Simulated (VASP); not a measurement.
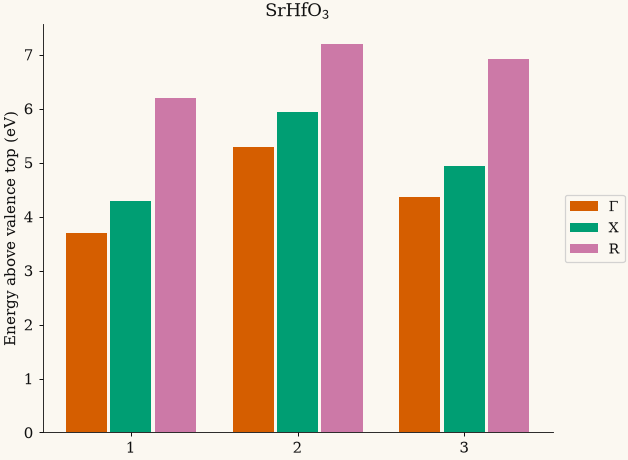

Lowest conduction level at each named k point, counted from the valence-band top at R, by several methods on one cell of cubic perovskite-type SrHfO₃, space group Pm-3m (No. 221), 5 atoms in the cell; cubic a = 4.095 Å. All runs are without spin-orbit coupling and carry no moments.

Which column is which method? They are PBEsol, TB-mBJ and r2SCAN.

Answer. 1 is PBEsol; 2 is TB-mBJ; 3 is r2SCAN.

```csv
method,program,Γ (eV),X (eV),R (eV)
PBEsol,VASP,3.69,4.28,6.19
r2SCAN,VASP,4.36,4.94,6.91
TB-mBJ,VASP,5.28,5.93,7.20
```

Does r2SCAN shift these levels rigidly from PBEsol?

Answer. The shifts are +0.67 eV at Γ, +0.66 eV at X and +0.72 eV at R, and at points that aren't plotted +0.64 eV (M): over the named points that both runs hold, a spread of 0.08 eV on a mean of 0.67 eV, so one shift describes them well.

Settings. PBEsol: VASP PAW PBE potentials, release 64 (Sr_sv, Hf_pv, O), 6×6×6 k mesh, 520 eV cutoff, Gaussian smearing of 0.02 eV (VASP). r2SCAN: VASP PAW PBE potentials, release 64 (Sr_sv, Hf_pv, O), 6×6×6 k mesh, 520 eV cutoff, Gaussian smearing of 0.02 eV (VASP 6.6.1). TB-mBJ: VASP PAW PBE potentials, release 64 (Sr_sv, Hf_pv, O), 6×6×6 k mesh, 520 eV cutoff, Gaussian smearing of 0.02 eV (VASP 6.6.1).

The PAW data sets were made with another functional. Spin-orbit coupling is left out, which matters for Hf. SrHfO3 is cubic only at high temperature; at room temperature it is distorted. The cell was derived from a database entry in an earlier step, so it needn't be the measured one. LDA, GGA and most meta-GGA functionals understate gaps. TB-mBJ: this is a model potential built to give gaps, with no total energy.

Wall-clock times with 5 atoms in the input: PBEsol band structure, 76 s; TB-mBJ band structure, 4.2 min; r2SCAN band structure, 4.3 min. They ran on one MPI rank of Intel Xeon Platinum 8488C (Sapphire Rapids). Launch command: `mpirun -np 1 vasp_std > vasp.out`. The times give a sense of scale, and aren't a controlled comparison. The hosts were shared with other jobs, which can slow a run.
